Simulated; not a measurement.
Input file:

```
crystal:
  lattice:
    a: 3.908337
    b: 3.908337
    c: 3.908337
    alpha: 90.0
    beta: 90.0
    gamma: 90.0
  atoms:
    - { symbol: Li, position: [0.0, 0.5, 0.5] }
    - { symbol: Li, position: [0.5, 0.0, 0.5] }
    - { symbol: Li, position: [0.5, 0.5, 0.0] }
    - { symbol: Cl, position: [0.0, 0.0, 0.0] }
    - { symbol: O, position: [0.5, 0.5, 0.5] }
kpoints:
  mp_grid:
    grid: [4, 4, 4]
hamiltonian:
  xc: lda
scf:
  occupations:
    method: fixed
relax:
  cell:
    stress_tol: 0.1
    fix: [angles]
output:
  write_density: true
  write_potential: true
  volumetric_format: npy
  elf: true
```

Below, planes, directions and counts refer to the conventional cell (a = 3.77 Å, b = 3.77 Å, c = 3.77 Å, α = 90.00°, β = 90.00°, γ = 90.00°).

The fields are those of the relaxed geometry.

Space group Pm-3m; a cell that goes back to a database of computed crystals (as listed there, or changed since), not necessarily the ambient phase.

All numbers below come from an electronic-structure code, DFT LDA, plane waves, PAW.

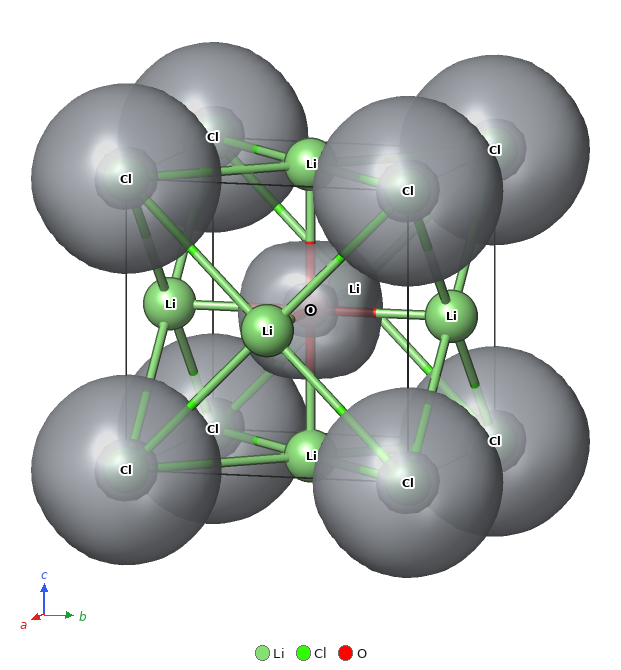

Li3ClO. Isosurface of the electron localisation function at 0.7 (grey), seen slightly off an axis. Only the valence region is drawn (cores and ρ < 0.01 e/Å³ removed). Sticks mark near contacts.

Core electrons are frozen (PAW), and the valence fields are smoothed inside the atomic spheres.

Question: Where are the electrons localised?

Answer: The ELF exceeds this value in one region wrapped around Cl (its valence shell) and one region wrapped around O (its valence shell), counted in one cell of 5 atoms. Regions shared between cells count once.

Values along some short contacts:
Li–O (1.89 Å): the ELF peaks at about 0.85 in the valence shell of O, 0.6 Å from its nucleus, and falls to about 0.05 next to Li (a closed-shell, largely ionic contact). Li–Cl (2.67 Å): the ELF peaks at about 0.85 in the valence shell of Cl, 0.8 Å from its nucleus, and falls to about 0 next to Li; a largely ionic contact.

Question: Does the calculation make it a metal, or give it a gap?

Answer: It is gapped, with a Kohn–Sham gap of 4.7 eV at the computed k-points, an upper bound to the gap of this method.

Run time: the run behind this (5 atoms in its input) took 8.8 s of wall time on one thread of Arm Neoverse N1. The host was shared, and the program was a development build.
